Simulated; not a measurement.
# ZrN: relaxing cell and atoms and phonons

Aim: for ZrN, 2 runs in a chain (relaxing cell and atoms and phonons).

The COD entry's cell or inner coordinates are ideal or old and differ from later refinements, so a difference from it is no clean test against experiment.

Method: DFT PBEsol, scalar-relativistic, plane waves, PAW.

### Step 1. The system as given

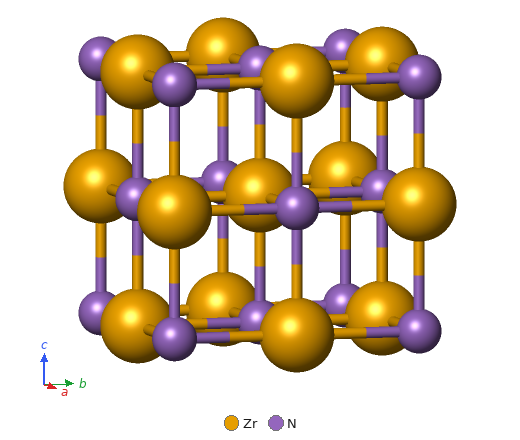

The starting structure, seen slightly off an axis (zirconium amber, nitrogen purple). Atoms on the faces are drawn again on the opposite ones. The cell drawn here is the conventional one.

Coordinates:

```
Zr N
1.0
     0.00000    2.30000    2.30000
     2.30000    0.00000    2.30000
     2.30000    2.30000    0.00000
Zr N
1 1
Direct
  0.50000 0.50000 0.50000
  0.00000 0.00000 0.00000
```

The structure rests on an entry of the Crystallography Open Database; cell or positions may have been set otherwise for this series.

### Step 2. Relaxing cell and atoms: ZrN, no spin, 27 GPa

Contents of input.yaml:

```yaml
crystal:
  lattice:
    - [0.0, 2.3, 2.3]
    - [2.3, 0.0, 2.3]
    - [2.3, 2.3, 0.0]
  atoms:
    - { symbol: Zr, position: [0.5, 0.5, 0.5] }
    - { symbol: "N", position: [0.0, 0.0, 0.0] }
scf:
  occupations: { method: methfessel_paxton, width: 0.1 }
output:
  forces: true
  stress: true
  eigenvalues: true
  write_density: true
  write_potential: true
  elf: true
  volumetric_format: npy
hamiltonian:
  xc: pbesol
relax:
  f_tol: 0.002
  adjacent_minimum: "off"
  cell: { stress_tol: 0.05, p_target: 27 }
kpoints:
  mp_grid: { grid: [16, 16, 16] }
```

Run with:

```console
$ dft run input.yaml --threads 4 --pin off --max-ram 12288MiB --backend cpu --events-out ev --progress --plain --runs-dir out
```

Standard output:

```text
Warning: RAYON_NUM_THREADS=4 ignored (pool sized by the plan → 4); use --threads N
Engine: dft, x86_64-unknown-linux-gnu
Pseudopotentials: kind: paw
Pseudopotential: Zr, paw, valence charge 12, recommended cutoff 420 eV (normal), Zr.paw
Pseudopotential: N, paw, valence charge 5, recommended cutoff 420 eV (normal), N.paw
Functional definition: PBEsol
  exchange = pbesol_x
  correlation = pbesol_c
Crystal: 2 atoms, lattice volume = 24.334 Å³
Basis set: ecut = 420 eV, 531 PW (Γ), exchange–correlation on 48×48×48 points (8 copies of the dense FFT grid, shifted against one another)
Bands: 13, of which v1, the nominal top of the filled ones, is band 9 counted from 1 (8 counted from 0)
Symmetry: 48 space group operations
Space group: Fm-3m (ITA 225), of the structure as read, at distance tolerance 2.9e-5 Å
k-points: 145 of 4096
Non-local potential: Zr, projectors of the file, l = 0: 3, l = 1: 2, l = 2: 2, l = 3: 2
Non-local potential: N, projectors of the file, l = 0: 2, l = 1: 2, l = 2: 1
PAW form: soft (Blöchl's): semilocal exchange-correlation on the pseudo side does not see the compensation charge
PAW frozen core: Zr, regenerated for the run's functional, and the local potential with it (the file was generated under x = pbe(κ = 0.804, μ = 0.2195149727645171), c = pbe(β = 0.06672455060314922))
PAW frozen core: N, regenerated for the run's functional, and the local potential with it (the file was generated under x = pbe(κ = 0.804, μ = 0.2195149727645171), c = pbe(β = 0.06672455060314922))
PAW one-centre angular grid: Zr, 590 points (default); XC on 64 Gauss nodes
PAW one-centre angular grid: N, 110 points (default); XC on 64 Gauss nodes
Initial density: superposition of atomic densities (neutral atoms: chi_scale 0, normalization atom), corrected by the library's trained network
Initial wavefunctions: pseudopotential atomic-orbital guess
Functional: x = pbesol(κ = 0.804, μ = 0.12345679012345678), c = pbesol(β = 0.046)
SCF iter   1: F=—  HF=-4510.964530 eV  |F-HF|=—  |Δ(HF+E_count)|=         —  Δρ=1.16e-2  dr2=3.33e-2  ethr=1.77e-3  ⟨swp⟩=5.0  Hψ=9159  notcnv=0
preconditioner: auto → none  [metal: Δε(μ)=0.009 eV  Ē_g=18.727 eV  σ=0.100 eV  W_gap=0.08  n_scr=8 (ndim 8)  ℏωp=29.2 eV  f_vac=0.000  D(μ)=0.90/eV (n_scr^D=8)  sad-step TF]
SCF iter   2: F=—  HF=-4510.958918 eV  |F-HF|=—  |Δ(HF+E_count)|=   5.61e-3  S|Δr|=    0.00e0  Δρ=6.41e-3  dr2=1.14e-2  ethr=1.96e-4  ⟨swp⟩=1.0  Hψ=3045  notcnv=0
SCF iter   3: F=—  HF=-4510.956403 eV  |F-HF|=—  |Δ(HF+E_count)|=   2.51e-3  S|Δr|=    0.00e0  Δρ=6.18e-4  dr2=5.01e-5  ethr=6.69e-5  ⟨swp⟩=2.0  Hψ=2274  notcnv=0  defer=1
SCF iter   4: F=—  HF=-4510.956388 eV  |F-HF|=—  |Δ(HF+E_count)|=   1.49e-5  S|Δr|=    0.00e0  Δρ=8.54e-5  dr2=1.67e-6  ethr=2.94e-7  ⟨swp⟩=2.1  Hψ=2921  notcnv=0  defer=1
SCF iter   5: F=-4510.956388 eV  HF=-4510.956388 eV  |F-HF|=8.68e-9  |Δ(HF+E_count)|=   2.28e-7  S|Δr|=    0.00e0  Δρ=1.13e-5  dr2=1.75e-8  ethr=5.88e-10  ⟨swp⟩=9.8  Hψ=12913  notcnv=0
SCF 1 converged in 5 iterations: F = -4510.956388 eV  dr2 = 1.75e-8
relax step   1: F+E_penalty+E_count = -4510.95638775 eV  Δ(F+E_penalty+E_count) = +0.000e0 eV  max|allowed force component| = 1.413e-29 eV/Å  Δτ_max = 0.0000 Å  P = -7.898 GPa  Ω = 24.334 Å³  (5 SCF iters, dr2 threshold 1.00e-7 eV, accepted)
Crystal: 2 atoms, lattice volume = 20.946 Å³
Basis set: ecut = 420 eV, 411 PW (Γ), exchange–correlation on 48×48×48 points (8 copies of the dense FFT grid, shifted against one another)
Initial density: handed on by an earlier stage of this run
Initial wavefunctions: those handed on with the density
iter 1 solved again at ethr=7.45e-4 eV; its pass at ethr=3.10e-3 eV (dr2=1.27e-1 eV) is discarded
SCF iter   1: F=—  HF=-4510.706590 eV  |F-HF|=—  |Δ(HF+E_count)|=         —  Δρ=2.44e-2  dr2=1.27e-1  ethr=7.45e-4  ⟨swp⟩=1.0  Hψ=12294  notcnv=0
preconditioner: auto → none  [metal: Δε(μ)=0.057 eV  Ē_g=19.787 eV  σ=0.100 eV  W_gap=0.44  n_scr=8 (ndim 8)  ℏωp=31.4 eV  f_vac=0.000  D(μ)=0.75/eV (n_scr^D=8)]
SCF iter   2: F=—  HF=-4510.677319 eV  |F-HF|=—  |Δ(HF+E_count)|=   2.93e-2  S|Δr|=    0.00e0  Δρ=6.40e-3  dr2=1.06e-2  ethr=7.45e-4  ⟨swp⟩=2.1  Hψ=2977  notcnv=0
SCF iter   3: F=—  HF=-4510.674875 eV  |F-HF|=—  |Δ(HF+E_count)|=   2.44e-3  S|Δr|=    0.00e0  Δρ=1.05e-3  dr2=1.65e-4  ethr=6.21e-5  ⟨swp⟩=2.0  Hψ=2316  notcnv=0
SCF iter   4: F=—  HF=-4510.674853 eV  |F-HF|=—  |Δ(HF+E_count)|=   2.23e-5  S|Δr|=    0.00e0  Δρ=1.45e-4  dr2=2.26e-6  ethr=9.69e-7  ⟨swp⟩=2.0  Hψ=2325  notcnv=0
SCF iter   5: F=-4510.674853 eV  HF=-4510.674853 eV  |F-HF|=5.45e-9  |Δ(HF+E_count)|=   1.79e-7  S|Δr|=    0.00e0  Δρ=1.20e-5  dr2=9.57e-9  ethr=1.18e-9  ⟨swp⟩=9.7  Hψ=13800  notcnv=0
SCF 2 converged in 5 iterations: F = -4510.674853 eV  dr2 = 9.57e-9
relax step   2: F+E_penalty+E_count = -4510.67485319 eV  Δ(F+E_penalty+E_count) = +2.815e-1 eV  max|allowed force component| = 1.065e-28 eV/Å  Δτ_max = 0.0000 Å  P = +41.481 GPa  Ω = 20.946 Å³  energy of the carried Pulay correction = +8.602e-3 eV  (5 SCF iters, dr2 threshold 2.00e-7 eV, accepted)
Crystal: 2 atoms, lattice volume = 21.837 Å³
iter 1 solved again at ethr=8.64e-5 eV; its pass at ethr=3.10e-3 eV (dr2=1.47e-2 eV) is discarded
SCF iter   1: F=—  HF=-4510.858540 eV  |F-HF|=—  |Δ(HF+E_count)|=         —  Δρ=8.00e-3  dr2=1.46e-2  ethr=8.64e-5  ⟨swp⟩=1.0  Hψ=11909  notcnv=0
preconditioner: auto → none  [metal: Δε(μ)=0.007 eV  Ē_g=19.433 eV  σ=0.100 eV  W_gap=0.06  n_scr=8 (ndim 8)  ℏωp=30.8 eV  f_vac=0.000  D(μ)=0.86/eV (n_scr^D=8)]
SCF iter   2: F=—  HF=-4510.855301 eV  |F-HF|=—  |Δ(HF+E_count)|=   3.24e-3  S|Δr|=    0.00e0  Δρ=2.17e-3  dr2=1.29e-3  ethr=8.59e-5  ⟨swp⟩=2.1  Hψ=2180  notcnv=0
SCF iter   3: F=—  HF=-4510.855002 eV  |F-HF|=—  |Δ(HF+E_count)|=   2.99e-4  S|Δr|=    0.00e0  Δρ=3.50e-4  dr2=2.20e-5  ethr=7.61e-6  ⟨swp⟩=2.1  Hψ=2228  notcnv=0
SCF iter   4: F=—  HF=-4510.854998 eV  |F-HF|=—  |Δ(HF+E_count)|=   4.75e-6  S|Δr|=    0.00e0  Δρ=4.33e-5  dr2=1.71e-7  ethr=1.18e-9  ⟨swp⟩=7.9  Hψ=13596  notcnv=0
SCF iter   5: F=-4510.854998 eV  HF=-4510.854998 eV  |F-HF|=2.36e-10  |Δ(HF+E_count)|=   2.59e-8  S|Δr|=    0.00e0  Δρ=2.92e-6  dr2=6.34e-10  ethr=1.01e-9  ⟨swp⟩=6.1  Hψ=9833  notcnv=0
SCF 3 converged in 5 iterations: F = -4510.854998 eV  dr2 = 6.34e-10
relax step   3: F+E_penalty+E_count = -4510.85499774 eV  Δ(F+E_penalty+E_count) = -1.801e-1 eV  max|allowed force component| = 6.607e-30 eV/Å  Δτ_max = 0.0000 Å  P = +24.692 GPa  Ω = 21.837 Å³  energy of the carried Pulay correction = +6.216e-3 eV  (5 SCF iters, dr2 threshold 2.00e-7 eV, accepted)
[... 8 lines left out ...]
relax step   4: F+E_penalty+E_count = -4510.83489469 eV  Δ(F+E_penalty+E_count) = +2.010e-2 eV  max|allowed force component| = 9.926e-30 eV/Å  Δτ_max = 0.0000 Å  P = +26.883 GPa  Ω = 21.710 Å³  energy of the carried Pulay correction = +6.550e-3 eV  (4 SCF iters, dr2 threshold 2.00e-7 eV, accepted)
[... 7 lines left out ...]
relax step   5: F+E_penalty+E_count = -4510.83377820 eV  Δ(F+E_penalty+E_count) = +1.116e-3 eV  max|allowed force component| = 1.104e-29 eV/Å  Δτ_max = 0.0000 Å  P = +27.001 GPa  Ω = 21.704 Å³  energy of the carried Pulay correction = +6.568e-3 eV  (3 SCF iters, dr2 threshold 3.43e-8 eV, accepted)
[... 9 lines left out ...]
relax step   6: F+E_penalty+E_count = -4510.82985829 eV  Δ(F+E_penalty+E_count) = +3.920e-3 eV  max|allowed force component| = 5.456e-30 eV/Å  Δτ_max = 0.0000 Å  P = +26.711 GPa  Ω = 21.704 Å³  stress off target by 2.89e-1 GPa  SCF on the basis re-selected at this cell (its energy is not comparable with the rows above)  (5 SCF iters)
[... 8 lines left out ...]
relax step   7: F+E_penalty+E_count = -4510.82713293 eV  Δ(F+E_penalty+E_count) = +2.725e-3 eV  max|allowed force component| = 7.133e-30 eV/Å  Δτ_max = 0.0000 Å  P = +27.001 GPa  Ω = 21.687 Å³  energy of the carried Pulay correction = +4.534e-5 eV  (3 SCF iters, dr2 threshold 2.00e-7 eV, accepted)
iter 1 solved again at ethr=1.69e-8 eV; its pass at ethr=3.10e-3 eV (dr2=2.88e-6 eV) is discarded
SCF iter   1: F=—  HF=-4510.827113 eV  |F-HF|=—  |Δ(HF+E_count)|=         —  Δρ=6.58e-6  dr2=6.33e-9  ethr=1.69e-8  ⟨swp⟩=3.3  Hψ=15275  notcnv=0
preconditioner: auto → none  [metal: Δε(μ)=0.010 eV  Ē_g=19.499 eV  σ=0.100 eV  W_gap=0.08  n_scr=8 (ndim 8)  ℏωp=30.9 eV  f_vac=0.000  D(μ)=0.84/eV (n_scr^D=8)]
SCF iter   2: F=—  HF=-4510.827112 eV  |F-HF|=—  |Δ(HF+E_count)|=   1.79e-6  S|Δr|=    0.00e0  Δρ=3.30e-6  dr2=1.66e-9  ethr=3.72e-11  ⟨swp⟩=2.0  Hψ=2672  notcnv=0
SCF iter   3: F=-4510.827112 eV  HF=-4510.827112 eV  |F-HF|=6.37e-12  |Δ(HF+E_count)|=  2.77e-10  S|Δr|=    0.00e0  Δρ=2.65e-7  dr2=1.12e-11  ethr=1.00e-12  ⟨swp⟩=4.8  Hψ=8749  notcnv=0
SCF 8 converged in 3 iterations: F = -4510.827112 eV  dr2 = 1.12e-11
relax step   8: F+E_penalty+E_count = -4510.82711169 eV  Δ(F+E_penalty+E_count) = +2.124e-5 eV  max|allowed force component| = 1.318e-29 eV/Å  Δτ_max = 0.0000 Å  P = +27.000 GPa  Ω = 21.687 Å³  stress off target by 3.42e-4 GPa  SCF on the basis re-selected at this cell (its energy is not comparable with the rows above)  (3 SCF iters)
basis re-selected at this cell: Δ(F+E_penalty+E_count) = +2.124e-5 eV, ΔP = -0.001 GPa vs the last step (what re-selecting the basis moved, of the pressure what is left beyond the Pulay correction that the steps carried, after the strain that the cell walked since its last selection, with what the two solves' SCF thresholds leave and, on support functions, any second-order correction that the steps lacked; it is no measure of the basis error at this ecutwfc). This SCF's stress stands 3.42e-4 GPa from its target on what of the cell is left free (relax.cell.stress_tol is 5.00e-2 GPa) and its largest allowed force component is 1.32e-29 eV/Å (relax.f_tol is 2.00e-3 eV/Å): within both
SCF converged after 3 iterations
Stability not checked: this state was not tested for a lower state beside it, because cold or Methfessel-Paxton smearing, or corrected tetrahedra, fill the levels in a way that the test cannot read (fill_not_monotonic; see scf.lower_state_search)
Free energy (F): -4510.827112 eV
Harris-Foulkes:  -4510.827112 eV  (|F-HF|=6.37e-12)
Internal energy: -4510.826509 eV  (E = F + TS)
E sigma→0 (E₀):  -4510.826961 eV
Entropy (-TS):   -0.000602 eV (-0.301 meV/atom)
Fermi energy:    19.558344 eV
Step filling:    the computed levels leave a gap of 0.0099 eV = 0.1 smearing widths at the electron count; against every level under it full and every level over it empty, smearing changes F+E_penalty+E_count by -0.437 meV and its σ→0 estimate by -0.287 meV
--- Per-component energies (eV) ---
  E_band       = 6.939910
  E_kinetic    = 474.986932
  E_local      = -562.183618  (includes V_loc(G=0)·N_el)
  E_nonlocal   = 125.279124
  E_hartree    = 170.960702
  E_xc         = -224.850709
  E_vxc        = -272.833186  (∫ρ·V_xc dr)
  E_paw        = -3022.302660  (= ΣΔE_a)
  E_vpaw       = -100.230922  (= ΣTr[D̂ρ^β])
  E_aug_tail   = 0.000113  (compensation charges beyond the density's cutoff)
  E_ewald      = -1472.910212
  E_core_change = 0.193819  (= ΣΔE_core)
  E_smearing   = -0.000602  (= −TS)
  E_closure    = -0.000000  (closes the sum)
  Σ components = -4510.827112   (vs F -4510.827112, Δ=0.00e0)
--- Forces (eV/Å), atoms counted from 1 ---
  atom   1  Zr     0.00000000    -0.00000000    -0.00000000
  atom   2  N     -0.00000000     0.00000000    -0.00000000
  max |Σ_I F_I| component: 2.41e-29 eV/Å
--- Stress (GPa, compression-positive) ---
       26.999658       0.000000      -0.000000
        0.000000      26.999658       0.000000
       -0.000000       0.000000      26.999658
  P = ⅓ Tr σ = 26.9997 GPa (269.997 kbar)
--- Band table (eV; the first three rows and the last of 145) ---
  k-point 0: bands = ["-29.6051", "-7.1196", "-7.1196", "-7.1196", "2.9343", "16.8067", "16.8067", "16.8067", "19.1012", "19.1012", "19.1012", "21.3925", "21.3925"]
  k-point 1: bands = ["-29.5965", "-7.1960", "-7.1245", "-7.1245", "3.0404", "16.4339", "16.5307", "16.5307", "19.2415", "19.2415", "19.2468", "21.7375", "21.7375"]
  k-point 2: bands = ["-29.5721", "-7.4070", "-7.1384", "-7.1384", "3.3385", "15.5894", "15.9141", "15.9141", "19.5249", "19.6007", "19.6007", "22.6116", "22.6116"]
  k-point 144: bands = ["-29.3005", "-8.0622", "-8.0622", "-7.7486", "4.1810", "13.7275", "14.7598", "14.7598", "20.7317", "20.7317", "24.9279", "25.2309", "26.4777"]
--- Relaxed structure (6 steps of the walk, 6 accepted, 2 SCFs on fresh bases) ---
  F+E_penalty+E_count = -4510.82711169 eV   max|allowed force component| = 1.318e-29 eV/Å   (the final SCF, on the basis selected at the relaxed cell)
  cell:  # Å, volume = 21.6870 Å³
    - [2.6464088495851477e-33, 2.2133830022554553, 2.2133830022554553]
    - [2.2133830022554553, 2.964869601641122e-33, 2.2133830022554553]
    - [2.2133830022554553, 2.2133830022554553, -2.802454618092574e-34]
  atoms:
    - { symbol: Zr, position: [0.5, 0.5, 0.5] }
    - { symbol: N, position: [-2.442302465711599e-35, 2.4423024657122414e-35, 2.7912028179556285e-35] }
```

Wall time 4.6 s (4 threads of Intel Xeon 6975P-C (Granite Rapids), shared host); peak memory 0.42 GiB.

Relaxation path:

| step | energy from step 1 (eV/cell) | largest force component (eV/Å) | pressure (GPa) | volume (Å³) |
| --- | --- | --- | --- | --- |
| 1 | 0.0000 | 0.0000 | -7.90 | 24.33 |
| 2 | 0.2815 | 0.0000 | 41.48 | 20.95 |
| 3 | 0.1014 | 0.0000 | 24.69 | 21.84 |
| 4 | 0.1215 | 0.0000 | 26.88 | 21.71 |
| 5 | 0.1226 | 0.0000 | 27.00 | 21.70 |
| 6 | 0.1265 | 0.0000 | 26.71 | 21.70 |
| 7 | 0.1293 | 0.0000 | 27.00 | 21.69 |
| 8 | 0.1293 | 0.0000 | 27.00 | 21.69 |

Step 1 is the start. Steps 6, 8 each repeat the geometry before them on a plane-wave basis chosen anew, so the energy can jump there without any move.

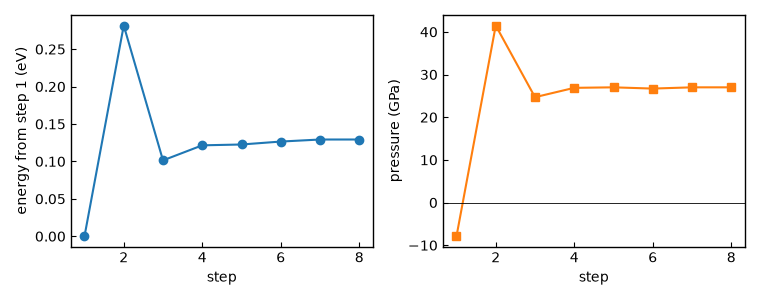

Energy and pressure along the relaxation.

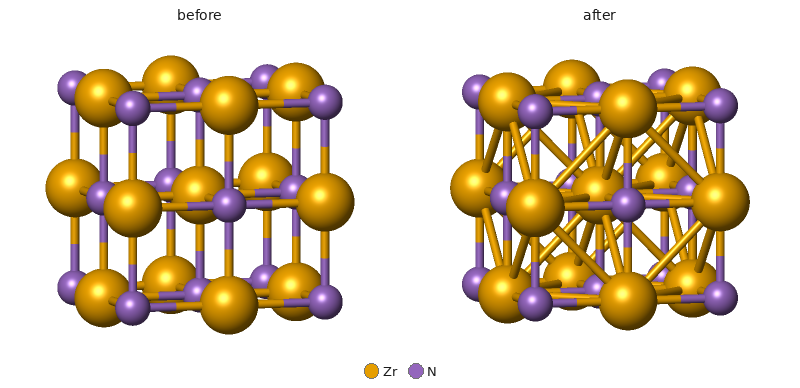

Before and after, at one scale.

Lengths and angles in the start's conventional setting:

«Before» is this run's own start.

|  | before | after | change |
| --- | --- | --- | --- |
| a (Å) | 4.600 | 4.427 | -3.8 % |
| b (Å) | 4.600 | 4.427 | -3.8 % |
| c (Å) | 4.600 | 4.427 | -3.8 % |
| volume (Å³/atom) | 12.17 | 10.84 | -10.9 % |
| shortest distance (Å) | 2.300 | 2.213 | -3.8 % |
| space group (0.01 Å) | Fm-3m | Fm-3m | same |

The run keeps the 48 symmetry operations of the start, so it could not have lowered the symmetry.

The maps below are laid out on this run's own conventional cell (a, b, c = 4.427, 4.427, 4.427 Å).

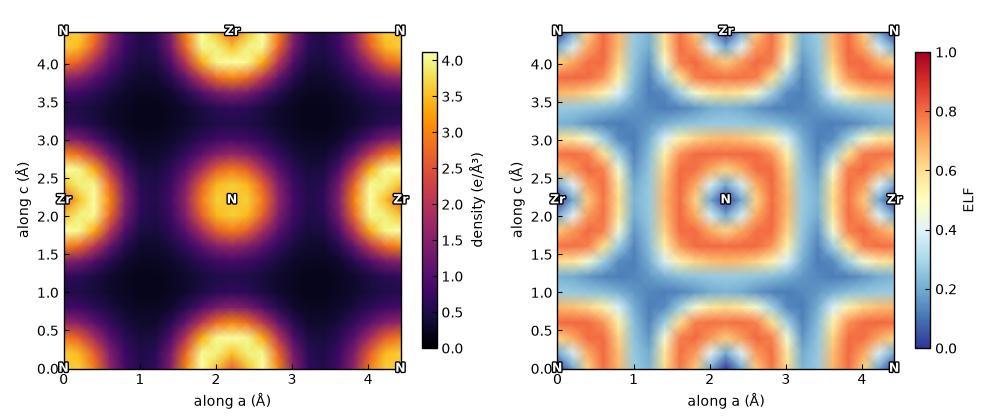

Density (left) and ELF (right) in a lattice plane of the grid's cell (edges 4.43 and 4.43 Å, at 0.000 of the third edge), which holds Zr and N. Only atoms in the plane are labelled. Both are smooth fields of the valence electrons: close to the nuclei they are not physical.

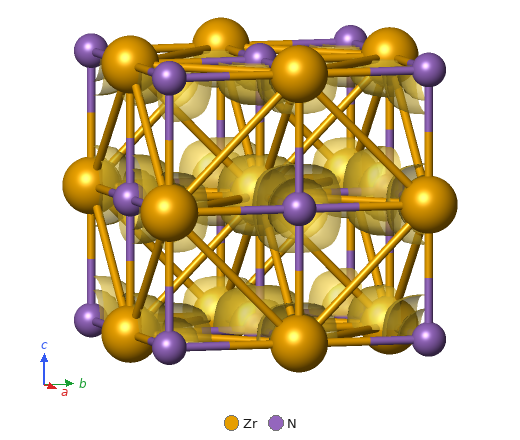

Surface of ELF = 0.76, drawn in one cell.

Outside the cores ELF peaks at 0.82 in the shell around N, 0.7 Å from N.

(Part 1 of 2 ends here.)
